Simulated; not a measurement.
System: In₂O₃, space group R-3c (No. 167).

Starting cell:
```yaml
crystal:
  lattice:
    - [2.73089, 1.57668, 4.79072]
    - [-2.73089, 1.57668, 4.79072]
    - [0.00000, -3.15336, 4.79072]
  atoms:
    - { symbol: In, position: [0.35768, 0.35768, 0.35768] }
    - { symbol: In, position: [0.14232, 0.14232, 0.14232] }
    - { symbol: In, position: [0.64232, 0.64232, 0.64232] }
    - { symbol: In, position: [0.85768, 0.85768, 0.85768] }
    - { symbol: O, position: [0.54553, 0.95447, 0.25000] }
    - { symbol: O, position: [0.25000, 0.54553, 0.95447] }
    - { symbol: O, position: [0.95447, 0.25000, 0.54553] }
    - { symbol: O, position: [0.45447, 0.04553, 0.75000] }
    - { symbol: O, position: [0.75000, 0.45447, 0.04553] }
    - { symbol: O, position: [0.04553, 0.75000, 0.45447] }
```

Displacement pattern for amplitude 1 (x, y, z for each atom, in the order of the cell):
| atom | x | y | z |
| --- | --- | --- | --- |
| In1 | 0.00 | 0.00 | −0.19 |
| In2 | 0.00 | 0.00 | −0.19 |
| In3 | 0.00 | 0.00 | −0.19 |
| In4 | 0.00 | 0.00 | −0.19 |
| O5 | 0.00 | 0.43 | 0.90 |
| O6 | −0.38 | −0.22 | 0.90 |
| O7 | 0.38 | −0.22 | 0.90 |
| O8 | 0.00 | 0.43 | 0.90 |
| O9 | −0.38 | −0.22 | 0.90 |
| O10 | 0.38 | −0.22 | 0.90 |

How it was computed, with an electronic-structure code: a normal mode of the cell frozen into a crystal at growing amplitude, by plane-wave density functional theory with PAW datasets, free energies less that of the undisturbed cell; scalar-relativistic. Level: LDA, no spin polarisation.

| setting | value |
| --- | --- |
| wave cutoff | 420 eV |
| k mesh | 6×6×6 |
| occupations | Gaussian |
| smearing width | 0.05 eV |
| k shift | (0, 0, 0) (mesh steps) |
| start | relaxed |

The points at mode amplitude −0.15, −0.05, 0.1 and 0.2 follow from computed ones by symmetry.

What does the calculation give for the energy change against mode amplitude? The mode amplitude takes the values −0.200, −0.150, −0.100, −0.050, 0.000, 0.025, 0.050, 0.075, 0.100, 0.125, 0.150, 0.175, 0.200 Å.

The energy rises on both sides of the starting structure, which is therefore the lowest of these points. The energy change is 593.3 meV/cell at mode amplitude −0.200 Å and 593.3 meV/cell at 0.200 Å; the lowest computed point is at mode amplitude 0.000 Å (0.0 meV/cell). The harmonic force constant k (E = k x²/2 near the start) is 29.1 eV/Å². The phonon wavenumber is 266 cm⁻¹.

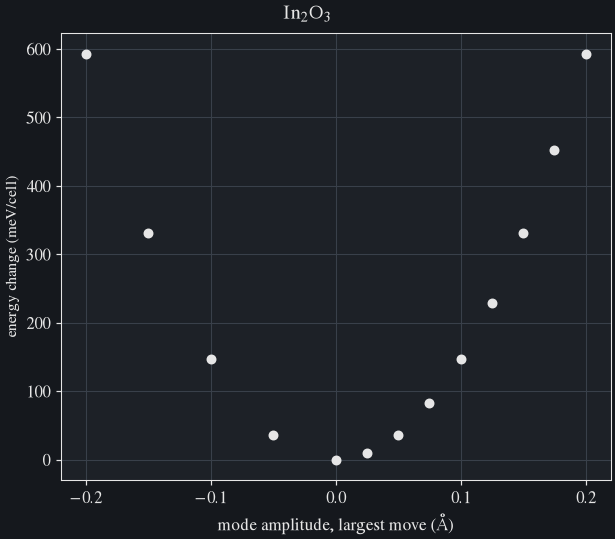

Timing: 9 of the runs behind this (LDA single point; inputs of 10 atoms) took 11 to 27 s of wall time each (median 11 s), on 2 threads of Arm Neoverse V2 or Intel Xeon at 2.5 GHz (Skylake/Cascade Lake). Launch command: `dft run input.yaml --threads 2 --pin off --max-ram 5120MiB --backend cpu --events-out ev --progress --plain --runs-dir out`. The hosts were shared with other jobs. The program was a development build.
